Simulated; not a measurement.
Geometry relaxation of SiC (part 2 of 3)

Continued. System: SiC (slab, 20 atoms in the cell). Method: DFT r2SCAN, scalar-relativistic, plane waves, PAW, no spin polarisation; cutoff 500 eV, 5×6×1 k-mesh, Gaussian smearing of 0.05 eV. The structure derives from an entry of the Crystallography Open Database. The input holds or restrains some coordinates. It belongs to a series of runs on one base structure; here: lower part held, upper part relaxed from the bulk's places.

Geometry of the input (Å; fractional positions):
```
6.1607  0.0000  0.0000
0.0000  4.3563  0.0000
0.0000  0.0000  21.1607
Si 0.2500  0.5000  0.3544
Si 0.7500  0.5000  0.3544
C  0.5000  0.2500  0.3544
C  0.0000  0.2500  0.3544
Si 0.5000  0.0000  0.4272
Si 0.0000  0.0000  0.4272
C  0.7500  0.7500  0.4272
C  0.2500  0.7500  0.4272
Si 0.7500  0.5000  0.5000
Si 0.2500  0.5000  0.5000
C  0.0000  0.2500  0.5000
C  0.5000  0.2500  0.5000
Si 0.0000  0.0000  0.5728
Si 0.5000  0.0000  0.5728
C  0.2500  0.7500  0.5728
C  0.7500  0.7500  0.5728
Si 0.2500  0.5000  0.6456
Si 0.7500  0.5000  0.6456
C  0.5000  0.2500  0.6456
C  0.0000  0.2500  0.6456
```

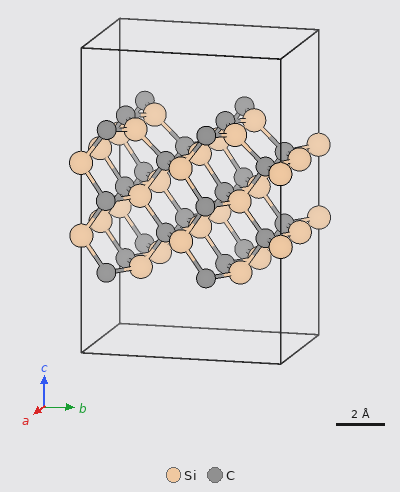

**Figure 1.** The geometry at step 5 of the log (ball-and-stick view of the 1 × 2 repeat of the cell, with the vacuum cut short, seen slightly off an axis).

**Output, continued**
```
SCF iter   1: F=—  HF=-8901.075227 eV  |F-HF|=—  |Δ(HF+E_count)|=         —  Δρ=7.67e-3  dr2=3.86e-1  dr2_τ=1.59e-1  ethr=4.96e-4  p=-0.012 e·Å  D=-3.82e-3 V/Å  ΔV_dip=0.08 eV  dr2_dipole=2.15e-2  V_vac-E_F(+/−)=5.16/5.08 eV  ⟨swp⟩=1.9  Hψ=3311  notcnv=0  defer=173
efield: sawtooth ramp at fractional position 0.9800 (handed on by an earlier solve), width 0.0400; the density the first Hamiltonian is built on has a dipole p = -0.012 e·Å; the dipole correction subtracts the counter field D = -3.82e-3 V/Å, which shifts the + side's vacuum level by +0.08 eV against the − side's; the planar-averaged density in the ramp window peaks in size at 2.0e-7 e/Å³
preconditioner: auto → Resta (q_TF=auto, 1.968 Å⁻¹)  ε∞=2.5  [insulator: Δε(μ)=0.167 eV  Ē_g=11.398 eV  σ=0.050 eV  W_gap=0.98  n_scr=72 (ndim 8)  ℏωp=13.9 eV  f_vac=0.541  D(μ)=0.15/eV (n_scr^D=0)  ε∞_Penn≈2.5  vacuum switching on, ρ_ref=9.4e-3 e/Å³]
SCF iter   2: F=—  HF=-8901.106961 eV  |F-HF|=—  |Δ(HF+E_count)|=   3.17e-2  Δρ=3.64e-3  dr2=1.38e-1  dr2_τ=6.10e-3  ethr=4.82e-4  p=-0.087 e·Å  D=-2.76e-2 V/Å  ΔV_dip=0.58 eV  dr2_dipole=4.37e-2  V_vac-E_F(+/−)=5.52/4.94 eV  ⟨swp⟩=3.2  Hψ=1057  notcnv=0  defer=173
preconditioner: auto → LDOS  [insulator: Δε(μ)=0.118 eV  Ē_g=11.395 eV  σ=0.050 eV  W_gap=0.63  n_scr=72 (ndim 8)  ℏωp=13.9 eV  f_vac=0.540  D(μ)=2.38/eV (n_scr^D=4)  ε∞_Penn≈2.5  β→1.0]
SCF iter   3: F=—  HF=-8901.111333 eV  |F-HF|=—  |Δ(HF+E_count)|=   4.37e-3  Δρ=1.27e-3  dr2=1.69e-2  dr2_τ=3.30e-4  ethr=1.73e-4  p=-0.066 e·Å  D=-2.09e-2 V/Å  ΔV_dip=0.44 eV  dr2_dipole=3.26e-3  V_vac-E_F(+/−)=5.44/5.00 eV  ⟨swp⟩=2.8  Hψ=1289  notcnv=0  defer=178
SCF iter   4: F=—  HF=-8901.112230 eV  |F-HF|=—  |Δ(HF+E_count)|=   8.97e-4  Δρ=4.20e-4  dr2=1.95e-3  dr2_τ=1.28e-4  ethr=2.11e-5  p=-0.065 e·Å  D=-2.08e-2 V/Å  ΔV_dip=0.44 eV  dr2_dipole=5.18e-4  V_vac-E_F(+/−)=5.45/5.01 eV  ⟨swp⟩=2.0  Hψ=960  notcnv=0  defer=178
SCF iter   5: F=—  HF=-8901.112324 eV  |F-HF|=—  |Δ(HF+E_count)|=   9.34e-5  Δρ=1.58e-4  dr2=3.18e-4  dr2_τ=2.22e-5  ethr=2.44e-6  p=-0.060 e·Å  D=-1.92e-2 V/Å  ΔV_dip=0.41 eV  dr2_dipole=1.62e-5  V_vac-E_F(+/−)=5.43/5.02 eV  ⟨swp⟩=2.4  Hψ=1053  notcnv=0  defer=178
SCF iter   6: F=-8901.112270 eV  HF=-8901.112282 eV  |F-HF|=1.29e-5  |Δ(HF+E_count)|=   4.12e-5  Δρ=4.22e-5  dr2=1.91e-5  dr2_τ=9.84e-7  ethr=1.25e-7  p=-0.060 e·Å  D=-1.92e-2 V/Å  ΔV_dip=0.41 eV  dr2_dipole=5.12e-6  V_vac-E_F(+/−)=5.43/5.02 eV  ⟨swp⟩=22.7  Hψ=6074  notcnv=0
SCF 3 converged in 6 iterations: F = -8901.112270 eV  dr2 = 1.91e-5
  greatest PAW one-centre occupation: 0.672 electrons in one spin orbital (limit 2), on the C atom at site 19 (counted from 0), in its partial waves of l = 0
relax step   3: F+E_penalty+E_count = -8901.11226953 eV  Δ(F+E_penalty+E_count) = -3.190e-1 eV  max|allowed force component| = 5.707e-1 eV/Å  Δτ_max = 0.1977 Å  (6 SCF iters, dr2 threshold 1.00e-4 eV, accepted)
SCF iter   1: F=—  HF=-8901.154604 eV  |F-HF|=—  |Δ(HF+E_count)|=         —  Δρ=3.28e-3  dr2=6.95e-2  dr2_τ=6.63e-2  ethr=8.43e-4  p=-0.060 e·Å  D=-1.92e-2 V/Å  ΔV_dip=0.41 eV  dr2_dipole=6.14e-3  V_vac-E_F(+/−)=5.41/5.00 eV  ⟨swp⟩=4.2  Hψ=1607  notcnv=0  defer=175
efield: sawtooth ramp at fractional position 0.9800 (handed on by an earlier solve), width 0.0400; the density the first Hamiltonian is built on has a dipole p = -0.060 e·Å; the dipole correction subtracts the counter field D = -1.92e-2 V/Å, which shifts the + side's vacuum level by +0.41 eV against the − side's; the planar-averaged density in the ramp window peaks in size at 1.8e-7 e/Å³
preconditioner: auto → LDOS  [insulator: Δε(μ)=0.087 eV  Ē_g=11.376 eV  σ=0.050 eV  W_gap=0.77  n_scr=72 (ndim 8)  ℏωp=13.9 eV  f_vac=0.537  D(μ)=1.03/eV (n_scr^D=2)  ε∞_Penn≈2.5  β→1.0]
SCF iter   2: F=—  HF=-8901.163219 eV  |F-HF|=—  |Δ(HF+E_count)|=   8.61e-3  Δρ=1.41e-3  dr2=1.72e-2  dr2_τ=3.95e-4  ethr=8.68e-5  p=-0.035 e·Å  D=-1.12e-2 V/Å  ΔV_dip=0.24 eV  dr2_dipole=6.34e-4  V_vac-E_F(+/−)=5.25/5.01 eV  ⟨swp⟩=3.1  Hψ=1553  notcnv=0  defer=173
SCF iter   3: F=—  HF=-8901.158094 eV  |F-HF|=—  |Δ(HF+E_count)|=   5.13e-3  Δρ=3.48e-4  dr2=2.20e-3  dr2_τ=6.38e-5  ethr=2.15e-5  p=-0.036 e·Å  D=-1.14e-2 V/Å  ΔV_dip=0.24 eV  dr2_dipole=4.53e-4  V_vac-E_F(+/−)=5.26/5.02 eV  ⟨swp⟩=2.0  Hψ=1043  notcnv=0  defer=173
SCF iter   4: F=—  HF=-8901.157777 eV  |F-HF|=—  |Δ(HF+E_count)|=   3.17e-4  Δρ=1.61e-4  dr2=4.94e-4  dr2_τ=9.12e-6  ethr=2.75e-6  p=-0.031 e·Å  D=-9.76e-3 V/Å  ΔV_dip=0.21 eV  dr2_dipole=4.38e-5  V_vac-E_F(+/−)=5.23/5.03 eV  ⟨swp⟩=2.7  Hψ=1118  notcnv=0  defer=173
SCF iter   5: F=—  HF=-8901.157687 eV  |F-HF|=—  |Δ(HF+E_count)|=   8.97e-5  Δρ=5.09e-5  dr2=4.81e-5  dr2_τ=4.98e-7  ethr=6.17e-7  p=-0.030 e·Å  D=-9.71e-3 V/Å  ΔV_dip=0.21 eV  dr2_dipole=1.95e-5  V_vac-E_F(+/−)=5.24/5.03 eV  ⟨swp⟩=2.2  Hψ=971  notcnv=0  defer=173
SCF iter   6: F=-8901.157671 eV  HF=-8901.157682 eV  |F-HF|=1.12e-5  |Δ(HF+E_count)|=   4.80e-6  Δρ=2.05e-5  dr2=1.19e-5  dr2_τ=2.62e-7  ethr=4.34e-8  p=-0.029 e·Å  D=-9.34e-3 V/Å  ΔV_dip=0.20 eV  dr2_dipole=1.15e-6  V_vac-E_F(+/−)=5.23/5.03 eV  ⟨swp⟩=22.1  Hψ=5168  notcnv=0
SCF 4 converged in 6 iterations: F = -8901.157671 eV  dr2 = 1.19e-5
  greatest PAW one-centre occupation: 0.670 electrons in one spin orbital (limit 2), on the C atom at site 19 (counted from 0), in its partial waves of l = 0
relax step   4: F+E_penalty+E_count = -8901.15767103 eV  Δ(F+E_penalty+E_count) = -4.540e-2 eV  max|allowed force component| = 1.025e-1 eV/Å  Δτ_max = 0.0595 Å  (6 SCF iters, dr2 threshold 3.47e-5 eV, accepted)
SCF iter   1: F=—  HF=-8901.159356 eV  |F-HF|=—  |Δ(HF+E_count)|=         —  Δρ=5.13e-4  dr2=1.61e-3  dr2_τ=1.25e-3  ethr=1.71e-5  p=-0.029 e·Å  D=-9.34e-3 V/Å  ΔV_dip=0.20 eV  dr2_dipole=2.73e-5  V_vac-E_F(+/−)=5.23/5.03 eV  ⟨swp⟩=2.4  Hψ=1471  notcnv=0  defer=172
efield: sawtooth ramp at fractional position 0.9800 (handed on by an earlier solve), width 0.0400; the density the first Hamiltonian is built on has a dipole p = -0.029 e·Å; the dipole correction subtracts the counter field D = -9.34e-3 V/Å, which shifts the + side's vacuum level by +0.20 eV against the − side's; the planar-averaged density in the ramp window peaks in size at 1.1e-7 e/Å³
preconditioner: auto → LDOS  [insulator: Δε(μ)=0.121 eV  Ē_g=11.360 eV  σ=0.050 eV  W_gap=0.91  n_scr=72 (ndim 8)  ℏωp=13.9 eV  f_vac=0.538  D(μ)=0.52/eV (n_scr^D=2)  ε∞_Penn≈2.5  β→1.0]
SCF iter   2: F=—  HF=-8901.159428 eV  |F-HF|=—  |Δ(HF+E_count)|=   7.19e-5  Δρ=2.96e-4  dr2=1.05e-3  dr2_τ=3.10e-5  ethr=2.01e-6  p=-0.021 e·Å  D=-6.81e-3 V/Å  ΔV_dip=0.14 eV  dr2_dipole=2.56e-5  V_vac-E_F(+/−)=5.18/5.03 eV  ⟨swp⟩=3.7  Hψ=1689  notcnv=0  defer=172
SCF iter   3: F=—  HF=-8901.159096 eV  |F-HF|=—  |Δ(HF+E_count)|=   3.32e-4  Δρ=5.74e-5  dr2=4.11e-5  dr2_τ=8.14e-7  ethr=1.31e-6  p=-0.026 e·Å  D=-8.28e-3 V/Å  ΔV_dip=0.18 eV  dr2_dipole=2.12e-6  V_vac-E_F(+/−)=5.21/5.03 eV  ⟨swp⟩=2.0  Hψ=966  notcnv=0  defer=172
SCF iter   4: F=—  HF=-8901.159102 eV  |F-HF|=—  |Δ(HF+E_count)|=   6.11e-6  Δρ=1.86e-5  dr2=4.98e-6  dr2_τ=9.67e-8  ethr=5.14e-8  p=-0.025 e·Å  D=-8.02e-3 V/Å  ΔV_dip=0.17 eV  dr2_dipole=1.47e-9  V_vac-E_F(+/−)=5.20/5.03 eV  ⟨swp⟩=2.9  Hψ=1057  notcnv=0  defer=172
SCF iter   5: F=-8901.159102 eV  HF=-8901.159102 eV  |F-HF|=1.62e-7  |Δ(HF+E_count)|=   6.35e-7  Δρ=5.04e-6  dr2=2.53e-7  dr2_τ=1.88e-8  ethr=8.21e-10  p=-0.025 e·Å  D=-8.04e-3 V/Å  ΔV_dip=0.17 eV  dr2_dipole=1.18e-8  V_vac-E_F(+/−)=5.20/5.03 eV  ⟨swp⟩=16.8  Hψ=5030  notcnv=0
SCF 5 converged in 5 iterations: F = -8901.159102 eV  dr2 = 2.53e-7
relax step   5: F+E_penalty+E_count = -8901.15910159 eV  Δ(F+E_penalty+E_count) = -1.431e-3 eV  max|allowed force component| = 1.301e-2 eV/Å  Δτ_max = 0.0076 Å  (5 SCF iters, dr2 threshold 6.57e-7 eV, accepted)
iter 1 solved again at ethr=3.19e-10 eV; its pass at ethr=3.10e-3 eV (dr2=2.55e-7 eV) is discarded
SCF iter   1: F=—  HF=-8901.159102 eV  |F-HF|=—  |Δ(HF+E_count)|=         —  Δρ=5.05e-6  dr2=2.55e-7  dr2_τ=1.89e-8  ethr=3.19e-10  p=-0.025 e·Å  D=-8.04e-3 V/Å  ΔV_dip=0.17 eV  dr2_dipole=1.18e-8  V_vac-E_F(+/−)=5.20/5.03 eV  ⟨swp⟩=1.0  Hψ=1752  notcnv=0
efield: sawtooth ramp at fractional position 0.9800 (handed on by an earlier solve), width 0.0400; the density the first Hamiltonian is built on has a dipole p = -0.025 e·Å; the dipole correction subtracts the counter field D = -8.04e-3 V/Å, which shifts the + side's vacuum level by +0.17 eV against the − side's; the planar-averaged density in the ramp window peaks in size at 5.6e-8 e/Å³
preconditioner: auto → LDOS  [insulator: Δε(μ)=0.120 eV  Ē_g=11.357 eV  σ=0.050 eV  W_gap=0.90  n_scr=72 (ndim 8)  ℏωp=13.9 eV  f_vac=0.538  D(μ)=0.53/eV (n_scr^D=2)  ε∞_Penn≈2.5  β→1.0]
SCF iter   2: F=—  HF=-8901.159102 eV  |F-HF|=—  |Δ(HF+E_count)|=   9.80e-8  Δρ=5.40e-6  dr2=4.90e-7  dr2_τ=1.86e-8  ethr=3.19e-10  p=-0.025 e·Å  D=-8.02e-3 V/Å  ΔV_dip=0.17 eV  dr2_dipole=3.88e-10  V_vac-E_F(+/−)=5.20/5.03 eV  ⟨swp⟩=3.4  Hψ=1374  notcnv=0
SCF iter   3: F=-8901.159102 eV  HF=-8901.159102 eV  |F-HF|=4.17e-9  |Δ(HF+E_count)|=   1.05e-7  Δρ=8.54e-7  dr2=7.55e-9  dr2_τ=2.29e-10  ethr=1.25e-10  p=-0.025 e·Å  D=-8.03e-3 V/Å  ΔV_dip=0.17 eV  dr2_dipole=1.95e-9  V_vac-E_F(+/−)=5.20/5.03 eV  ⟨swp⟩=8.5  Hψ=3518  notcnv=0
SCF 6 converged in 3 iterations: F = -8901.159102 eV  dr2 = 7.55e-9
relax step   6: F+E_penalty+E_count = -8901.15910174 eV  Δ(F+E_penalty+E_count) = -1.513e-7 eV  max|allowed force component| = 1.312e-2 eV/Å  Δτ_max = 0.0000 Å  (3 SCF iters, accepted)
iter 1 solved again at ethr=9.61e-12 eV; its pass at ethr=3.10e-3 eV (dr2=7.68e-9 eV) is discarded
SCF iter   1: F=—  HF=-8901.159102 eV  |F-HF|=—  |Δ(HF+E_count)|=         —  Δρ=8.56e-7  dr2=7.62e-9  dr2_τ=2.31e-10  ethr=9.61e-12  p=-0.025 e·Å  D=-8.03e-3 V/Å  ΔV_dip=0.17 eV  dr2_dipole=1.95e-9  V_vac-E_F(+/−)=5.20/5.03 eV  ⟨swp⟩=1.6  Hψ=2009  notcnv=0
efield: sawtooth ramp at fractional position 0.9800 (kept from the solve that this one continues, or follows in the run), width 0.0400; the density the first Hamiltonian is built on has a dipole p = -0.025 e·Å; the dipole correction subtracts the counter field D = -8.03e-3 V/Å, which shifts the + side's vacuum level by +0.17 eV against the − side's; the planar-averaged density in the ramp window peaks in size at 5.9e-8 e/Å³
SCF iter   2: F=-8901.159102 eV  HF=-8901.159102 eV  |F-HF|=9.97e-9  |Δ(HF+E_count)|=   4.31e-9  Δρ=7.44e-7  dr2=1.17e-8  dr2_τ=3.10e-10  ethr=9.52e-12  p=-0.025 e·Å  D=-8.02e-3 V/Å  ΔV_dip=0.17 eV  dr2_dipole=4.01e-12  V_vac-E_F(+/−)=5.20/5.03 eV  ⟨swp⟩=6.8  Hψ=2835  notcnv=0
SCF 7 converged in 2 iterations: F = -8901.159102 eV  dr2 = 1.17e-8
SCF converged after 2 iterations
Free energy (F): -8901.159102 eV
Harris-Foulkes:  -8901.159102 eV  (|F-HF|=9.97e-9)
Internal energy: -8901.158439 eV  (E = F + TS)
E sigma→0 (E₀):  -8901.158770 eV
Entropy (-TS):   -0.000663 eV (-0.033 meV/atom)
Fermi energy:    0.481476 eV
Dipole field:    D = -0.008018 V/Å  (p = -0.025164 e·Å, saw-weighted, corrected)
Work function:   Φ+ = 5.2016 eV   Φ− = 5.0320 eV
Levels:          The Fermi level and band energies are counted from a zero that moves with the ramp; work functions are not
--- Per-component energies (eV) ---
  E_band       = -498.125795
  E_kinetic    = 1331.751160
  E_local      = -32265.597412  (includes V_loc(G=0)·N_el)
  E_nonlocal   = 504.194427
  E_hartree    = 15566.322848
  E_xc         = -1000.049977
  E_vxc        = -1169.414598  (∫ρ·V_xc dr)
  E_paw        = -6200.441404  (= ΣΔE_a)
  E_vpaw       = -88.436406  (= ΣTr[D̂ρ^β])
  E_aug_tail   = 0.000083  (compensation charges beyond the density's cutoff)
  E_vtau       = 56.732552  (kinetic-family band-sum trace: ∫τ·v_τ [+ j·A + Jᵃ·Aᵃ] dr)
  E_efield     = 0.000101  (sawtooth field / dipole correction)
  E_vefield    = -0.010915  (∫n·V_field dr)
  E_ewald      = 13163.673803
  E_core_change = -1.012067  (= ΣΔE_core)
  E_smearing   = -0.000663  (= −TS)
  E_closure    = 0.000000  (closes the sum)
  Σ components = -8901.159102   (vs F -8901.159102, Δ=0.00e0)
--- Forces (eV/Å), atoms counted from 1 ---
  atom   1  Si    -0.00000000    -3.24784783     1.89035107
  atom   2  Si    -0.00000000    -3.24784783     1.89035107
  atom   3  C      0.00000000     2.10406192    -0.55311328
  atom   4  C      0.00000000     2.10406192    -0.55311328
  atom   5  Si     0.00000000     0.31327619    -0.91922095
  atom   6  Si     0.00000000     0.31327619    -0.91922095
  atom   7  C      0.00000000     0.81751075    -0.41574835
  atom   8  C      0.00000000     0.81751075    -0.41574835
  atom   9  Si    -0.00000000     0.00205160    -0.00232577
  atom  10  Si    -0.00000000     0.00205160    -0.00232577
  atom  11  C      0.00000000     0.00108796     0.00629930
  atom  12  C      0.00000000     0.00108796     0.00629930
  atom  13  Si    -0.00000000    -0.00551731     0.00274299
  atom  14  Si    -0.00000000    -0.00551731     0.00274299
  atom  15  C      0.00000000     0.01313327    -0.00317796
  atom  16  C      0.00000000     0.01313327    -0.00317796
  atom  17  Si    -0.00000000    -0.00327214     0.00467023
  atom  18  Si    -0.00000000    -0.00327214     0.00467023
  atom  19  C      0.00000000     0.00553409    -0.01042667
  atom  20  C      0.00000000     0.00553409    -0.01042667
  max |Σ_I F_I| component: 1.01e-4 eV/Å
--- Band table (eV; the first three rows and the last of 12) ---
  k-point 0: bands = ["-16.3152", "-15.0542", "-13.3507", "-13.1109", "-13.0746", "-12.3968", "-11.8909", "-11.6694", "-11.2794", "-10.8336", "-8.2495", "-8.1304", "-7.4390", "-7.2105", "-7.1805", "-6.5631", "-6.5498", "-5.8987", "-5.5618", "-5.0598", "-4.9167", "-4.4842", "-4.2966", "-3.9588", "-3.6663", "-3.5926", "-3.4968", "-3.2425", "-2.9633", "-2.9016", "-2.8158", "-2.7508", "-2.7169", "-1.6738", "-0.8826", "-0.5974", "-0.4254", "-0.3221", "-0.1557", "0.2536", "0.5350", "0.6576", "1.6296", "2.1777", "2.2867", "3.4506", "3.6195", "3.7941", "4.5553", "5.0014", "5.0257", "5.7332", "5.7677", "5.7994", "6.1993", "6.2489", "6.9000", "6.9767", "7.1648", "7.3538"]
```

Time and hardware: the r2SCAN relaxation behind this (20 atoms in its input) needed 3.8 min on 4 threads of Intel Xeon Platinum 8259CL (Skylake/Cascade Lake), with a peak memory of 2.1 GiB. Launch command: `dft run input.yaml --threads 4 --pin off --max-ram 10240MiB --backend cpu --events-out ev --progress --plain --runs-dir out`. The host was shared with other jobs. The program was a development build.
